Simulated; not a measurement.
## Single-point calculation, with input and output: HgS (part 2 of 2)

HgS (Imm2, 2 atoms in the cell); DFT, HSE06, plane waves, PAW, no spin polarisation; cutoff 420 eV, 6×6×6 k-mesh, Fermi–Dirac smearing of 0.02 eV. The structure derives from an entry of the Crystallography Open Database. The geometry comes from this level: r2SCAN (a point of a series of strains). It belongs to a series of runs on one base structure; here: shear_xy strain +2.3%.

Geometry of the input (Å; fractional positions):
```
0.0342  2.9652  2.9652
2.9652  0.0342  2.9652
2.9994  2.9994  0.0000
Hg 0.0033  0.0033  -0.0033
S  0.2467  0.2467  0.2533
```

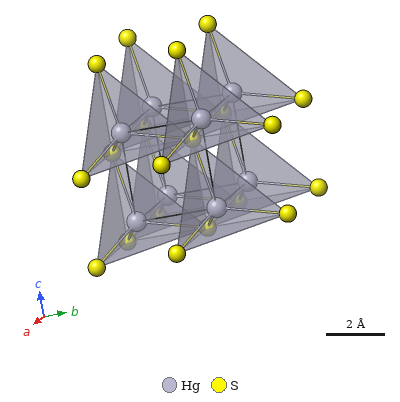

**Figure 1.** The structure as given in the input (polyhedral view of the reduced cell, seen slightly off an axis; polyhedra are completed across the faces of the cell).

```
hybrid outer 2: dexx = +2.955e-7 eV, tail = 1.78e-8 eV, Δε = 1.81e-3 eV (about 4.55e-5 eV left of the loop's levels), ΔF = 1.73e-3 eV/Å (tail 6.35e-4)
NSCF: frozen V_eff on 7 k-points
hybrid SCF converged: 2 outer / 11 inner (+8 warm-up), last move |dexx| = 2.96e-7 eV, tail = 1.78e-8 eV
Stability not checked: this state was not tested for a lower state beside it, because the functional holds exact exchange (a hybrid, or Hartree-Fock), whose exchange loop this test does not read (fock_operator; see scf.lower_state_search)
Free energy (F): -14719.684586 eV
Frozen-core exchange: fock
Harris-Foulkes:  -14719.684586 eV  (|F-HF|=7.28e-11)
Internal energy: -14719.684585 eV  (E = F + TS)
E sigma→0 (E₀):  -14719.684586 eV
Entropy (-TS):   -0.000001 eV (-0.000 meV/atom)
Fermi energy:    7.310398 eV
--- Per-component energies (eV) ---
  E_band       = -562.877012
  E_kinetic    = 708.161336
  E_local      = -3489.679922  (includes V_loc(G=0)·N_el)
  E_nonlocal   = 104.122443
  E_hartree    = 1484.908233
  E_xc         = -252.663855
  E_vxc        = -276.456176  (∫ρ·V_xc dr)
  E_exx        = -88.989664  (= α·E_x^exact, valence–valence)
  E_paw        = -10522.809434  (= ΣΔE_a)
  E_vpaw       = -400.863823  (= ΣTr[D̂ρ^β])
  E_aug_tail   = 0.000949  (compensation charges beyond the density's cutoff)
  E_ewald      = -2660.809229
  E_core_change = -1.925442  (= ΣΔE_core)
  E_smearing   = -0.000001  (= −TS)
  E_closure    = 0.000000  (closes the sum)
  Σ components = -14719.684586   (vs F -14719.684586, Δ=0.00e0)
--- Forces (eV/Å), atoms counted from 1 ---
  atom   1  Hg     0.00000000     0.00000000    -0.01439786
  atom   2  S     -0.00000000     0.00000000     0.01436576
  max |Σ_I F_I| component: 3.21e-5 eV/Å
--- Stress (GPa, compression-positive) ---
       -0.242869      -0.568801       0.000000
       -0.568801      -0.242869       0.000000
        0.000000       0.000000      -0.235814
  P = ⅓ Tr σ = -0.2405 GPa (-2.405 kbar)
--- Band table (eV; the first three rows and the last of 46) ---
  k-point 0: bands = ["-111.5774", "-58.7993", "-58.7973", "-58.7957", "-7.1090", "-0.7490", "-0.7259", "-0.6994", "0.1180", "0.1188", "7.0894", "7.1132", "7.1391", "7.4756", "14.0908", "14.2321", "14.3748"]
  k-point 1: bands = ["-111.5775", "-58.7992", "-58.7973", "-58.7957", "-6.9800", "-0.6793", "-0.6451", "-0.6425", "0.1138", "0.1184", "5.1525", "6.8380", "6.8916", "8.9473", "13.6504", "14.5590", "14.6878"]
  k-point 2: bands = ["-111.5775", "-58.7991", "-58.7972", "-58.7956", "-6.7129", "-0.5639", "-0.5467", "-0.2247", "0.1345", "0.1486", "2.9408", "6.3336", "6.4221", "9.6661", "14.1821", "15.0034", "15.0141"]
  k-point 45: bands = ["-111.5775", "-58.7991", "-58.7971", "-58.7955", "-6.3953", "-0.4783", "-0.1444", "-0.1307", "0.2572", "0.5636", "2.0611", "4.6806", "4.8582", "11.1376", "11.6182", "16.7065", "18.5654"]
```

**File bands.tsv**
```
# k_distance	band_0	band_1	band_2	band_3	band_4	band_5	band_6	band_7	band_8	band_9	band_10	band_11	band_12	band_13	band_14	band_15	band_16
# fermi_ev = 7.310393
# lock_threshold_ev = 1e-6
# [0, 0, 0] at k_distance = 0.000000
# [-0.5, -0.5, 0] at k_distance = 1.059492
# [-0.375, -0.375, 0.25] at k_distance = 1.429802
# [-0.375, 0, 0.375] at k_distance = 2.083691
# [0, 0, 0.5] at k_distance = 2.737581
# [-0.5, -0.25, 0.25] at k_distance = 3.486830
# [-0.011719, -0.011719, -0.021484] at k_distance = 4.679921
# levels_relative_to = fermi_ev
# free_energy_ev = -14719.684586
# largest_residual_norms_ev = 5.636e-5 3.377e-4 3.171e-4 3.530e-4 2.920e-4 1.441e-3 1.400e-3 1.408e-3 1.479e-3 1.373e-3 8.365e-4 8.066e-4 8.244e-4 9.324e-4 1.140e-3 1.017e-3 1.041e-3
0.000000	-118.887838	-66.109691	-66.107681	-66.106048	-14.419378	-8.059384	-8.036335	-8.009818	-7.192371	-7.191578	-0.220956	-0.197196	-0.171293	0.165180	6.780368	6.921689	7.064450
1.059492	-118.887888	-66.109532	-66.107518	-66.105914	-13.705669	-7.788706	-7.454745	-7.441095	-7.053209	-6.746761	-5.249246	-2.629816	-2.452201	3.827158	4.307835	9.396156	11.254961
1.429802	-118.887902	-66.109580	-66.107446	-66.105956	-13.723520	-7.731632	-7.542826	-7.382337	-7.119934	-6.554369	-5.446332	-3.167586	-2.020759	4.266451	5.402949	8.963006	9.545698
2.083691	-118.887897	-66.109529	-66.107558	-66.105916	-13.720339	-7.745556	-7.554493	-7.363926	-7.122969	-6.539209	-5.426569	-3.103326	-2.098111	4.121418	5.505943	8.934859	9.497986
2.737581	-118.887909	-66.109479	-66.107596	-66.106028	-13.885689	-7.831326	-7.822214	-7.147528	-7.126175	-6.807862	-5.819998	-1.219519	-1.115794	2.434174	7.681300	7.691237	7.792560
3.486830	-118.887904	-66.109573	-66.107544	-66.105878	-13.706293	-7.681106	-7.589947	-7.253591	-7.244005	-6.447265	-5.457679	-2.983190	-2.598357	4.672964	6.074798	7.613239	8.705175
4.679921	-118.887825	-66.109680	-66.107679	-66.106047	-14.417831	-8.058773	-8.035192	-8.009249	-7.192278	-7.191800	-0.312630	-0.202656	-0.172901	0.252472	6.768712	6.928651	7.067515
```

**File v_z.tsv**
```
# z_ang	v_es[eV]	v_tot[eV]
# format = dft-planar-average/11
# xc	hse06
# density_cutoff_ev	1680
# datasets	Hg=:simpson_from_first_knot:soft:fock:shift=0	S=:simpson_from_first_knot:soft:fock:shift=0
# lattice	0.034247911	2.965187139	2.965187139
# lattice	2.965187139	0.034247911	2.965187139
# lattice	2.999435050	2.999435050	0.000000000
# sites	2
# site	80	0.000000000	0.000000000	0.019674106
# site	16	1.499717525	1.499717525	1.462919464
0.000000	7.513623e-1	-8.966805e0
0.141395	1.228347e-1	-9.793424e0
0.282789	-5.096554e-1	-1.051091e1
0.424184	-9.366505e-1	-1.091835e1
0.565579	-9.016156e-1	-1.079105e1
0.706974	-2.998951e-1	-1.005397e1
0.848368	7.483046e-1	-8.808409e0
0.989763	1.979865e0	-7.296447e0
1.131158	3.131081e0	-5.785050e0
1.272553	4.081614e0	-4.406269e0
1.413947	4.946547e0	-3.080644e0
1.555342	5.932426e0	-1.632442e0
1.696737	7.127506e0	7.915914e-3
1.838131	8.451747e0	1.756746e0
1.979526	9.680285e0	3.410778e0
2.120921	1.060023e1	4.731244e0
2.262316	1.114852e1	5.614655e0
2.403710	1.140473e1	6.124576e0
2.545105	1.144206e1	6.280524e0
2.686500	1.128460e1	6.140143e0
2.827894	1.093971e1	5.795803e0
2.969289	1.036718e1	5.094304e0
3.110684	9.452404e0	3.806428e0
3.252079	8.175003e0	2.003956e0
3.393473	6.693390e0	-6.651186e-2
3.534868	5.223796e0	-2.157897e0
3.676263	3.924868e0	-4.060494e0
3.817658	2.860327e0	-5.679686e0
3.959052	2.018497e0	-7.004088e0
4.100447	1.346696e0	-8.069098e0
```

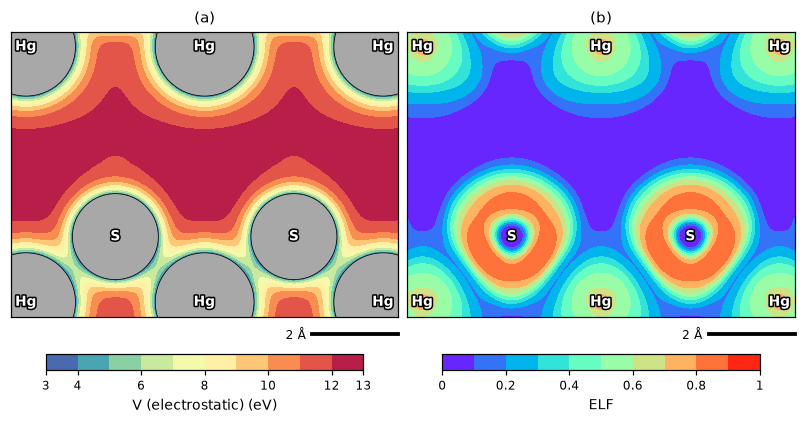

**Figure 2.** (a) electrostatic potential (local pseudopotential plus Hartree) felt by an electron; (b) electron localisation function on the (010) plane of the conventional cell. Grey discs, where drawn, cover atomic cores. The plane passes through Hg and S nuclei. Hg–S (2.57 Å): the ELF peaks at about 0.90 in the valence shell of S, 0.8 Å from its nucleus, and drops to about 0.20 between the two atoms. The strong features right at Hg lie inside the PAW spheres (semicore, d or f shells) and say nothing about bonding. Outside the cores the potential energy rises away from the atoms and is highest about 2.5 Å from the nearest atoms; outside the discs it spans about 10 eV, and its zero is arbitrary. In a PAW calculation such maps are meaningful between the atoms, not at the nuclei.

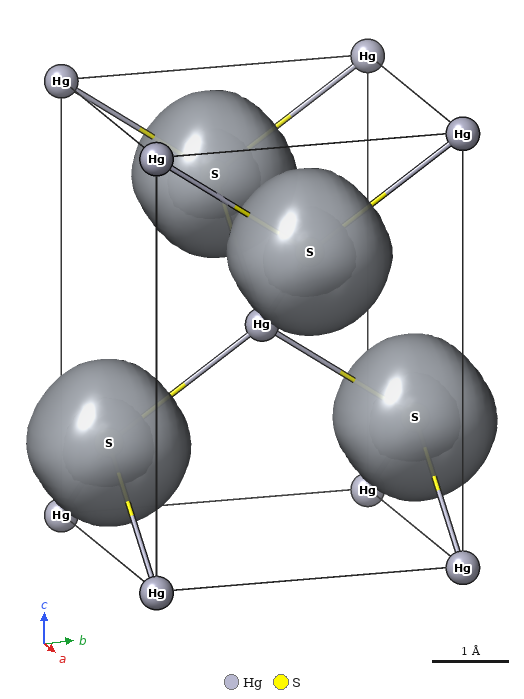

**Figure 3.** Isosurface of the ELF at 0.75 (grey), seen slightly off an axis. Only the valence region is drawn (cores and ρ < 0.01 e/Å³ removed). Sticks mark near contacts. The outline is the cell set on symmetry axes. Profiles from the grid: Hg–S (2.57 Å): the ELF peaks at about 0.90 in the valence shell of S, 0.8 Å from its nucleus, and drops to about 0.20 between the two atoms.

**Key numbers**

- outcome: converged
- space group (tolerance 0.01 Å): Imm2 (44)
- electrons treated: 26
- free energy: −14719.6846 eV
- Fermi energy: 7.310 eV
- band gap: 0.34 eV
- pressure: −0.24 GPa
- largest force (length of the vector): 0.014 eV/Å
- wall time: 31 s (CPU time 1.9 min)
- peak memory: 1.8 GiB

Warnings of the run: the exchange loop's threshold is looser than advised for the stress; the SCF threshold is looser than advised for the printed stress. Spin–orbit coupling is left out, which matters for Hg.

Hardware used: 4 threads of Intel Xeon Platinum 8488C (Sapphire Rapids). The host was shared, and the program was a development build.
